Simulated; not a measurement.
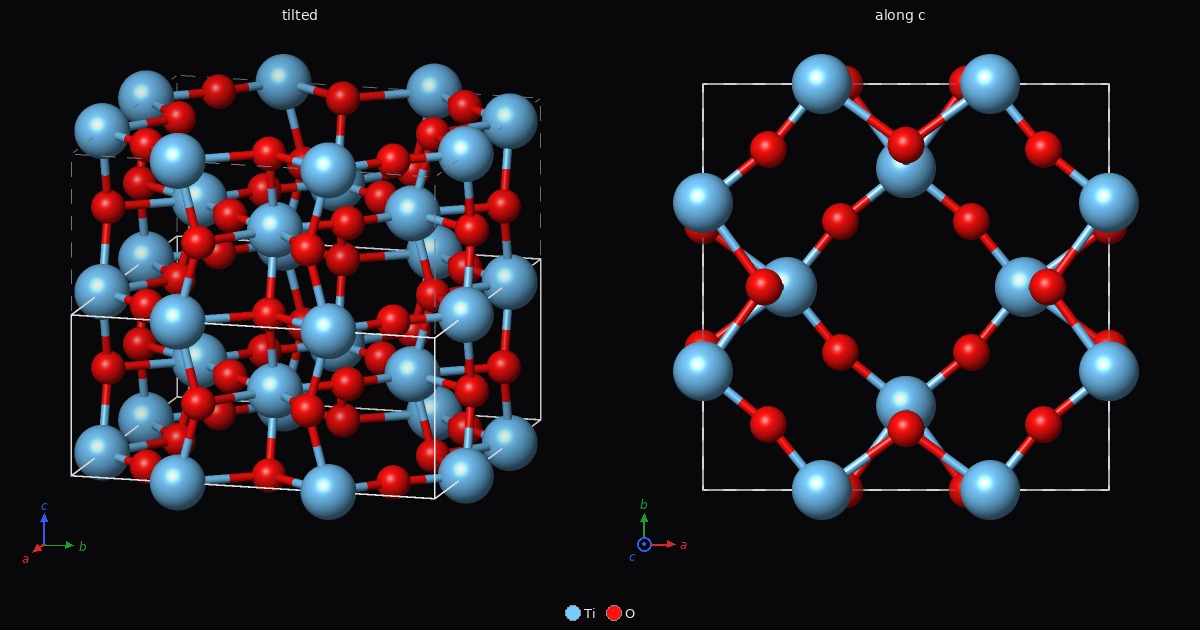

Figure: ball-and-stick view slightly off an axis and along the c axis. A block of 1×1×2 cells is shown, with one conventional unit cell in solid outline.

Describe the arrangement of the atoms.

- The stoichiometry is TiO₂.
- Symmetry: I4/mmm (No. 139), body-centred tetragonal lattice.
- Content of the cell: 8 Ti, 16 O (Z = 8).
- Each Ti has six O. O takes two kinds of site: 8j with four Ti; 8h with two Ti. Some metal-metal contacts may not be counted.
- The bonds build a three-dimensional framework.

The model was built from a structure listed in the Materials Project. It was relaxed with the program, DFT LDA, scalar-relativistic, plane waves, PAW under a constraint or pressure on the cell, so some stress remains.
